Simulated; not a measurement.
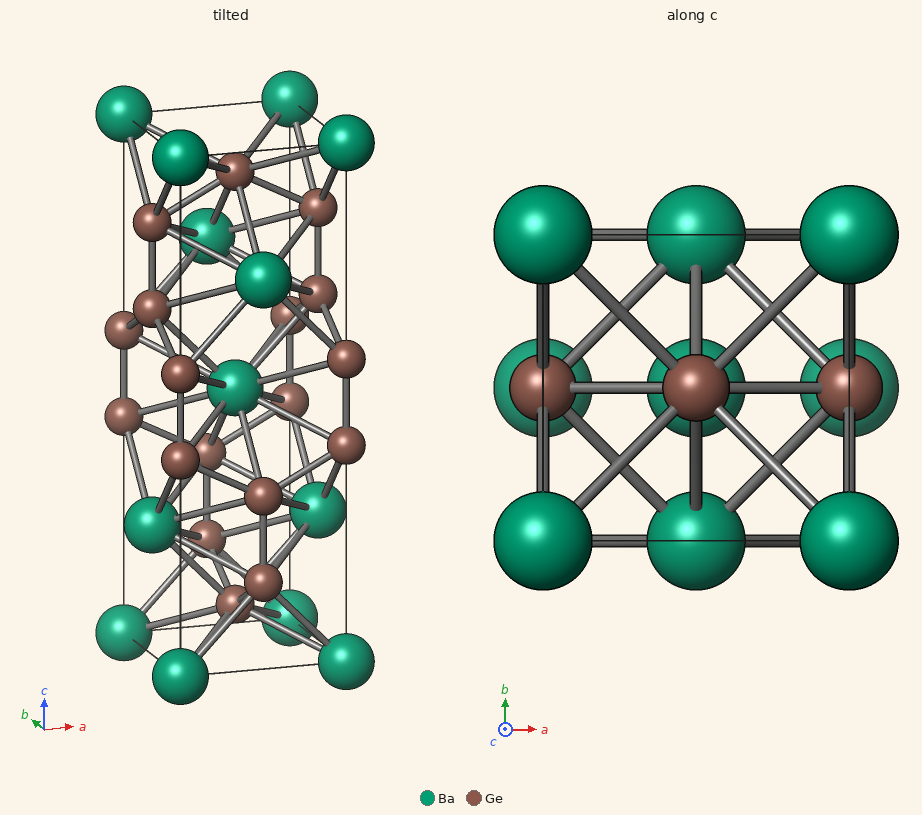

The figure gives a ball-and-stick picture of the atoms, viewed slightly off an axis and along the c axis. The wireframe shows the conventional unit cell. Cell: a = 4.80 Å, b = 4.80 Å, c = 14.72 Å, α = 90.00°, β = 90.00°, γ = 90.00°.

Its origin is a structure as deposited in the Crystallography Open Database. Earlier steps of the study, as a rule a relaxation of our own, may have changed the cell and positions, so they can lie some per cent off the listed ones. The program was used for an electronic-structure calculation on it.

Q: Notes on the structure:

A: Its composition is BaGe₂. Space group I4_1/amd (No. 141), lattice body-centred tetragonal. It has 12 atoms to the cell (4 Ba, 8 Ge). Ba is coordinated by twelve Ge at about 3.4 to 3.6 Å. Ge bonds to six Ba and three Ge (about 3.4 to 3.6 Å to Ba, 2.4 to 2.7 Å to Ge). The bonds build a three-dimensional framework.

Level of theory and settings: DFT r2SCAN, scalar-relativistic, plane waves, PAW, wavefunction cutoff 500 eV, k-points about 0.19 Å⁻¹ apart, Gaussian smearing of 0.1 eV, no spin polarisation.

Q: How large a gap does the method give, if there is one?

A: No gap: in this calculation bands cross the Fermi level.

Q: State the Bader charges by element.

A: Ba +1.25 e; Ge -0.62 e.

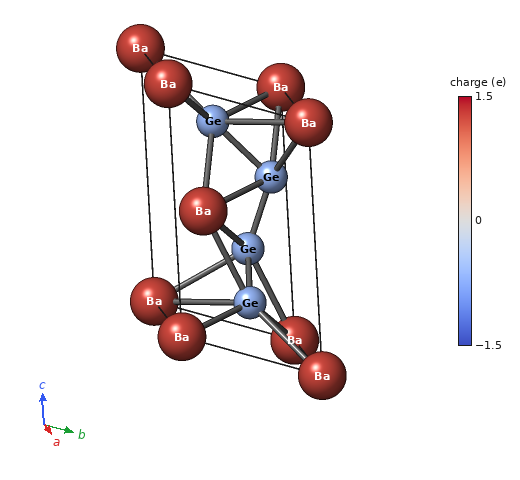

The atoms coloured by those charges. The run's cell of 6 atoms is drawn in a reduced setting, so axes and origin can differ from the first picture.

Q: Do the forces and the stress vanish for this geometry?

A: Yes. All forces vanish to within 0.01 eV/Å. The pressure is 0.0 GPa, close to zero.

The r2SCAN single point behind this (6 atoms in its input) took 9.4 min (wall time) on one thread of Arm Neoverse V1, with a peak memory of 2.2 GiB. The command was `dft run input.yaml --threads 1 --pin off --max-ram 2560MiB --backend cpu --events-out ev --progress --plain --runs-dir out`. The host was shared, and the program was a development build.
